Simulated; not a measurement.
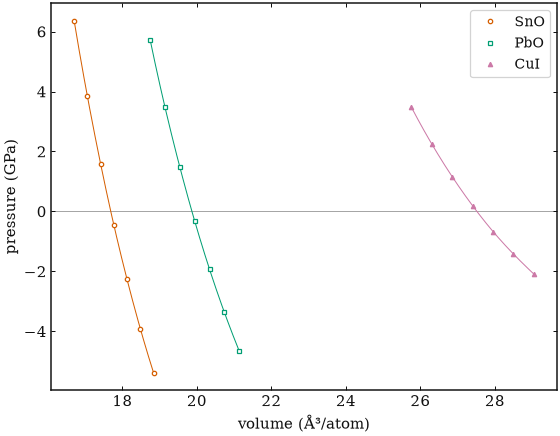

The figure shows the pressure against volume, with one curve for each compound, for CuI, PbO and SnO (all in space group P4/nmm (No. 129)).

Calculation: all-electron LAPW DFT, no spin polarisation; energies at scaled volumes of the given cell, shape and fractions fixed, counted from the fit's minimum, third-order Birch-Murnaghan fit. Level: r2SCAN.

```tsv
setting	value
occupations	Fermi–Dirac
smearing width	0.05 eV
potentials	all electron LAPW, scalar relativistic
```

Settings that differ: SnO: k mesh 7×7×6; PbO: k mesh 7×7×6; CuI: k mesh 7×7×4.

### Order the curves by fitted equilibrium volume, smallest first.

SnO 17.688, PbO 19.864, CuI 27.512 Å³/atom.

### Order the curves by fitted bulk modulus, smallest first.

CuI 44.5, PbO 86.5, SnO 98.2 GPa.

Keep in mind: spin-orbit coupling left out, heavy elements (PbO); the atomic fractions, and in a volume scan the shape, are frozen while scaling, which makes layered, chain and framework solids too stiff.

The computed values:

SnO:
```json
{"volume (Å³/atom)": "16.70", "pressure (GPa)": "6.37"}
{"volume (Å³/atom)": "17.06", "pressure (GPa)": "3.85"}
{"volume (Å³/atom)": "17.41", "pressure (GPa)": "1.59"}
{"volume (Å³/atom)": "17.77", "pressure (GPa)": "-0.45"}
{"volume (Å³/atom)": "18.12", "pressure (GPa)": "-2.27"}
{"volume (Å³/atom)": "18.48", "pressure (GPa)": "-3.91"}
{"volume (Å³/atom)": "18.84", "pressure (GPa)": "-5.38"}
```

PbO:
```json
{"volume (Å³/atom)": "18.74", "pressure (GPa)": "5.73"}
{"volume (Å³/atom)": "19.14", "pressure (GPa)": "3.48"}
{"volume (Å³/atom)": "19.54", "pressure (GPa)": "1.48"}
{"volume (Å³/atom)": "19.94", "pressure (GPa)": "-0.32"}
{"volume (Å³/atom)": "20.34", "pressure (GPa)": "-1.93"}
{"volume (Å³/atom)": "20.74", "pressure (GPa)": "-3.37"}
{"volume (Å³/atom)": "21.14", "pressure (GPa)": "-4.66"}
```

CuI:
```json
{"volume (Å³/atom)": "25.76", "pressure (GPa)": "3.48"}
{"volume (Å³/atom)": "26.30", "pressure (GPa)": "2.25"}
{"volume (Å³/atom)": "26.85", "pressure (GPa)": "1.16"}
{"volume (Å³/atom)": "27.40", "pressure (GPa)": "0.19"}
{"volume (Å³/atom)": "27.95", "pressure (GPa)": "-0.67"}
{"volume (Å³/atom)": "28.50", "pressure (GPa)": "-1.42"}
{"volume (Å³/atom)": "29.05", "pressure (GPa)": "-2.09"}
```

Timing: 3 timed runs behind this (r2SCAN equation of state; inputs of 4 atoms) needed 1.7 to 7.4 min of wall time each, on 2 threads of various AMD EPYC, Arm Neoverse and Intel Xeon processors. The hosts were shared, and the program was a development build.
